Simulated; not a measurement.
# Calculations on ScAl3

**1. Vibrations**

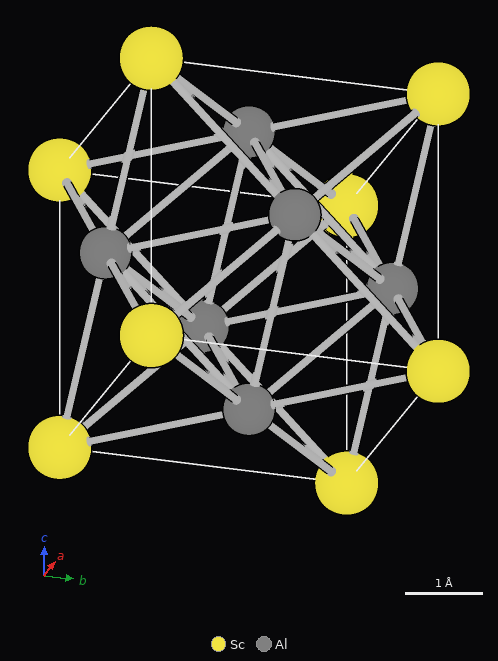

Lattice vibrations of a crystal of ScAl3 relaxed at 7 GPa, space group Pm-3m (No. 221), at the zone centre. Style: ball-and-stick. Shown: the cell of the calculation, from a free direction.

All numbers below come from DFT LDA, scalar-relativistic, plane waves, PAW.

The input:
```yaml
crystal:
  lattice:
    - [3.9484010523, 0.0, 0.0]
    - [0.0, 3.9484010523, 0.0]
    - [0.0, 0.0, 3.9484010523]
  atoms:
    - { symbol: Sc, position: [0.0, 0.0, 0.0] }
    - { symbol: Al, position: [0.5, 0.0, 0.5] }
    - { symbol: Al, position: [0.0, 0.5, 0.5] }
    - { symbol: Al, position: [0.5, 0.5, 0.0] }
basis:
  ecutwfc: 420
kpoints:
  mp_grid: { grid: [10, 10, 10] }
hamiltonian:
  xc: lda
scf:
  occupations: { method: fermi_dirac, width: 0.15 }
output:
  eigenvalues: true
phonons:
  method: dfpt
  eigenvectors: true
```

Command:
```bash
dft run input.yaml --threads 1 --pin off --max-ram 3072MiB --backend cpu --events-out ev --progress --plain --runs-dir out
```

The frequencies depend somewhat on the k-mesh and the smearing.

Question: Give the spectrum at this point.

Answer: The calculation's cell holds 4 atoms, so there are 9 optical modes, in 3 levels. The optical modes span 2T₁u + T₂u. No level is unstable.

```
level  symmetry  frequency (cm⁻¹)         activity
    1       T₁u               273  infrared-active
    2       T₂u               288           silent
    3       T₁u               377  infrared-active
```

In this calculation the crystal has no gap, so free carriers would screen its infrared response.

The modes drawn as arrows (one member of each degenerate set):

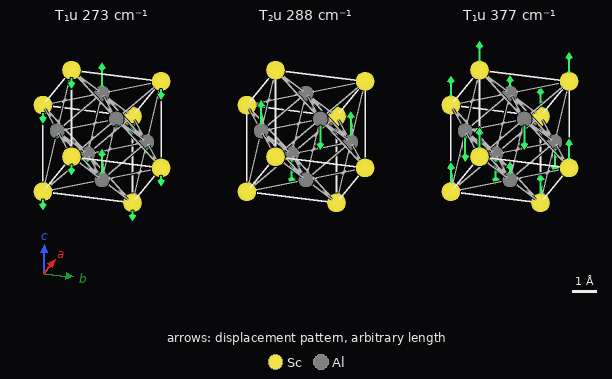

**2. Vibrations**

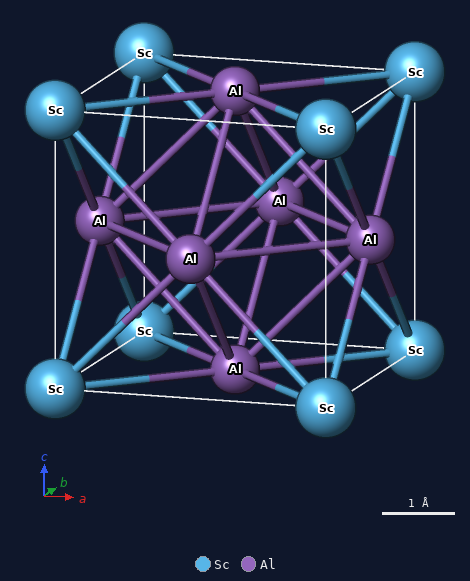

Normal modes of solid ScAl3 relaxed at 8 GPa, space group Pm-3m (No. 221), at the zone centre. Style: ball-and-stick. Shown: the cell of the calculation, slightly off an axis.

Theory: DFT PBE, scalar-relativistic, plane waves, PAW. Settings: plane-wave cutoff 420 eV; k-point mesh 10 × 10 × 10; occupations fermi dirac; smearing width 0.15 eV; target pressure 8 GPa; no spin polarisation.

The frequencies depend somewhat on the k-mesh and the smearing.

Question: Give the spectrum at this point.

Answer: The calculation's cell holds 4 atoms, so there are 9 optical modes, in 3 levels. The optical modes span 2T₁u + T₂u. No level is unstable.

| level | symmetry | frequency (cm⁻¹) | activity |
| --- | --- | --- | --- |
| 1 | T₁u | 263 | infrared-active |
| 2 | T₂u | 283 | silent |
| 3 | T₁u | 370 | infrared-active |

In this calculation the crystal has no gap, so free carriers would screen its infrared response.

The displacement patterns (one member of each degenerate set):

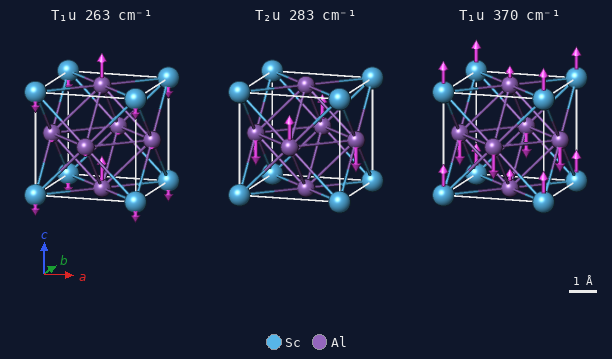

**3. One mode**

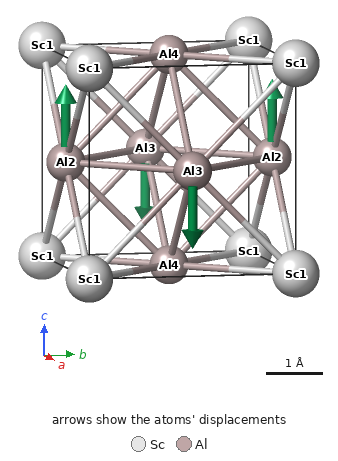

One vibrational mode of crystalline ScAl3 relaxed at 18 GPa at the zone centre. Displacements are drawn as green arrows; their common scale and sign are arbitrary. Style: ball-and-stick. Shown: the cell of the calculation, slightly off an axis.

All numbers below come from an electronic-structure code, DFT LDA, scalar-relativistic, plane waves, PAW.

The input:
```yaml
crystal:
  lattice:
    - [3.8480526193, 0.0, 0.0]
    - [0.0, 3.8480526193, 0.0]
    - [0.0, 0.0, 3.8480526193]
  atoms:
    - { symbol: Sc, position: [0.0, 0.0, 0.0] }
    - { symbol: Al, position: [0.5, 0.0, 0.5] }
    - { symbol: Al, position: [0.0, 0.5, 0.5] }
    - { symbol: Al, position: [0.5, 0.5, 0.0] }
basis:
  ecutwfc: 420
kpoints:
  mp_grid: { grid: [12, 12, 12] }
hamiltonian:
  xc: lda
scf:
  occupations: { method: fermi_dirac, width: 0.15 }
output:
  eigenvalues: true
phonons:
  method: dfpt
  eigenvectors: true
```

Run as
```bash
dft run input.yaml --threads 1 --pin off --max-ram 3072MiB --backend cpu --events-out ev --progress --plain --runs-dir out
```

The frequencies depend somewhat on the k-mesh and the smearing.

> Describe the mode and give its frequency.

This is the T₂u mode (triply degenerate; one member of the set is drawn) at 320 cm⁻¹, optical level 2 of 3, counted from below, silent by symmetry (neither infrared- nor Raman-active). The Sc atoms stay at rest; atoms of one kind move against one another, with no net shift of their sublattice.

**4. Softest mode**

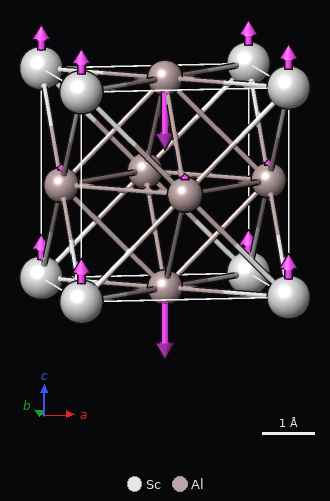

The lowest optical mode of crystalline ScAl3 relaxed at 3 GPa, space group Pm-3m (No. 221), at the zone centre. The pink arrows are the displacements of the atoms (eigenvector over the root of the mass), of arbitrary overall length and sign. Style: ball-and-stick. Shown: the cell of the calculation, slightly off an axis.

Computed with DFT PBE, scalar-relativistic, plane waves, PAW.

Input
```yaml
crystal:
  lattice:
    - [4.0638310104, 0.0, 0.0]
    - [0.0, 4.0638310104, 0.0]
    - [0.0, 0.0, 4.0638310104]
  atoms:
    - { symbol: Sc, position: [0.0, 0.0, 0.0] }
    - { symbol: Al, position: [0.5, 0.0, 0.5] }
    - { symbol: Al, position: [0.0, 0.5, 0.5] }
    - { symbol: Al, position: [0.5, 0.5, 0.0] }
basis:
  ecutwfc: 420
kpoints:
  mp_grid: { grid: [10, 10, 10] }
hamiltonian:
  xc: pbe
scf:
  occupations: { method: fermi_dirac, width: 0.15 }
output:
  eigenvalues: true
phonons:
  method: dfpt
  eigenvectors: true
```

Run as
```bash
dft run input.yaml --threads 1 --pin off --max-ram 3072MiB --backend cpu --events-out ev --progress --plain --runs-dir out
```

The frequencies depend somewhat on the k-mesh and the smearing.

> Is the structure stable against all modes at this point?

Yes: this softest mode has a real frequency, and so have all others here. That speaks for this wave vector alone: the rest of the zone isn't judged here. This is the T₁u mode (triply degenerate; one member of the set is drawn) at 244 cm⁻¹, the lowest optical level, infrared-active by symmetry. All motion is along c; the kinetic energy is shared as Al 75 %, Sc 25 %. In this calculation the crystal has no gap, so free carriers would screen its infrared response.

Wall times: LDA phonon run (2 runs), 34 to 48 s each on one thread of Intel Xeon 6975P-C (Granite Rapids); PBE phonon run (2 runs), 45 to 46 s each on one thread of Intel Xeon Platinum 8488C (Sapphire Rapids). This isn't a like-for-like benchmark. The hosts were shared, so the times are rough. The program was a development build.
